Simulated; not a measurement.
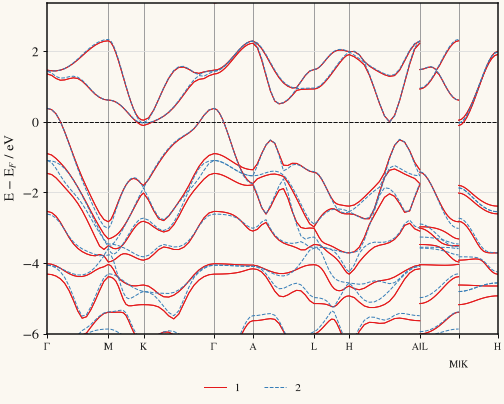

Band structures of CdI2-type PtSe$_{2}$, space group P-3m1, 3 atoms in the cell (a = 3.724 Å, c = 5.062 Å (hexagonal axes)), by two methods on the same cell. Each is counted from its own Fermi level.

Question: Which curve is which? The methods: PBEsol, PBEsol+SOC.

Answer: 1 is PBEsol+SOC; 2 is PBEsol. PBEsol+SOC gives a metal and PBEsol gives a metal. Spin-orbit coupling splits levels that are degenerate without it.

Settings. PBEsol+SOC: built-in PAW, spin-orbit coupling, no magnetisation, 8×8×5 k mesh, 420 eV cutoff, Fermi-Dirac smearing of 0.05 eV. PBEsol: built-in PAW, no spin polarisation, no spin-orbit coupling, 8×8×5 k mesh, 420 eV cutoff, Fermi-Dirac smearing of 0.05 eV.

The PAW data sets were made with another functional.

Of two timed runs behind this (inputs of 3 atoms), the shorter needed 3.7 s of wall time and the longer 77 s, on 2 threads of Arm Neoverse V2 or Intel Xeon at 2.6 GHz (Ice Lake). The hosts were shared with other jobs. The program was a development build.
